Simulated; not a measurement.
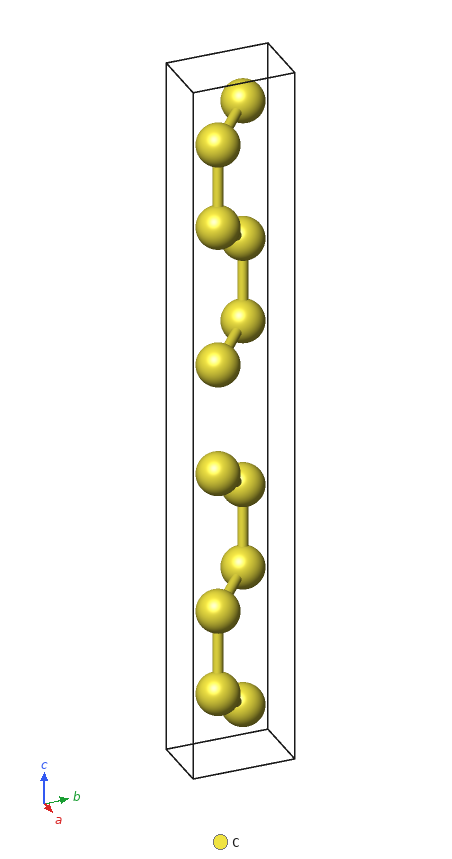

An orthographic ball-and-stick view of the structure, slightly off an axis. One conventional unit cell is framed, with atoms on its boundary repeated.

C, space group P-6m2 (No. 187), a = 2.51 Å, b = 2.51 Å, c = 13.04 Å, α = 90.00°, β = 90.00°, γ = 120.00°.

The calculation used DFT PBE, scalar-relativistic, plane waves, PAW, with a kinetic-energy cutoff of 420 eV, k-points about 0.29 Å⁻¹ apart, Gaussian smearing of 0.05 eV, no spin polarisation.

### Is the electronic structure metallic or gapped?

An insulator at this level, with a gap of 3.16 eV on the k-mesh (the true edges may lie between mesh points, so the gap can be somewhat smaller).

### Would the cell expand or shrink if it could?

The computed pressure is -7.1 GPa (stretched: it would shrink). The stress isn't hydrostatic: its largest component is 20.6 GPa in size.

The model was built from an entry, possibly a prediction, of the Crystallography Open Database. The crystal was then opened or pressed together across a cut. It went into a calculation with the program.

At this level of theory the run's own cell isn't at rest (stretched, at -7 GPa and forces up to 2.4 eV/Å), so its distances can differ from those at equilibrium, the more so the softer the solid.

Timing: the PBE single point behind this (12 atoms in its input) took 3.8 s on 2 threads of Arm Neoverse V2, with a peak memory of 0.32 GiB. Launch command: `dft run input.yaml --threads 2 --pin off --max-ram 5120MiB --backend cpu --events-out ev --progress --plain --runs-dir out`. The host was shared, and the program was a development build.
